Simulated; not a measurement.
Input file:

```
crystal:
  lattice:
    - [0.0, 2.5172997771, 2.5172997771]
    - [2.5172997771, 0.0, 2.5172997771]
    - [2.5172997771, 2.5172997771, 0.0]
  atoms:
    - { symbol: Bi, position: [0.0, 0.0, 0.0] }
basis:
  ecutwfc: 420
kpoints:
  mp_grid: { grid: [14, 14, 14] }
hamiltonian:
  xc: pbe
scf:
  occupations: { method: gaussian, width: 0.1 }
output:
  forces: true
  stress: true
  eigenvalues: true
  write_density: true
  write_potential: true
  elf: true
  volumetric_format: npy
relax:
  adjacent_minimum: "off"
  f_tol: 0.01
  max_steps: 60
  cell: { stress_tol: 0.1 }
```

Run with:

```sh
dft run input.yaml --threads 1 --pin off --max-ram 2560MiB --backend cpu --events-out ev --progress --plain --runs-dir out
```

Below, planes, directions and counts refer to the conventional cell (a = 5.03 Å, b = 5.03 Å, c = 5.03 Å, α = 90.00°, β = 90.00°, γ = 90.00°).

The fields are those of the relaxed geometry.

Space group Fm-3m; a cell that goes back to a database of computed crystals (as listed there, or changed since), not necessarily the ambient phase; computed without spin polarisation.

The calculation used an electronic-structure code, DFT PBE, scalar-relativistic, plane waves, PAW.

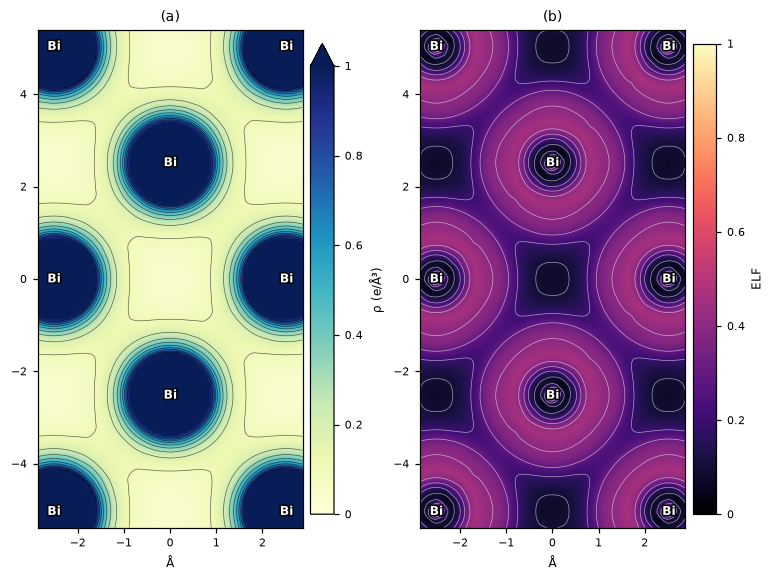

Bi. (a) valence pseudo-density; (b) electron localisation function on the (100) plane of the conventional cell.

In a PAW calculation such maps are meaningful between the atoms, not at the nuclei.

**What does the map show?**

The plane passes through Bi nuclei. Bi–Bi (3.56 Å): the density is about 0.12 e/Å³ at the midpoint; the ELF is about 0.25 at the midpoint; no localised pair shows between them. Between the atoms the lowest density in this plane is 0.04 e/Å³. The features right at Bi lie inside the PAW spheres, where the map follows smoothed inner orbitals and isn't to be read closely.

Run time: the PBE cell relaxation behind this took 4.9 s on one thread of Arm Neoverse V2, with a peak memory of 0.32 GiB. The host was shared with other jobs. The program was a development build.
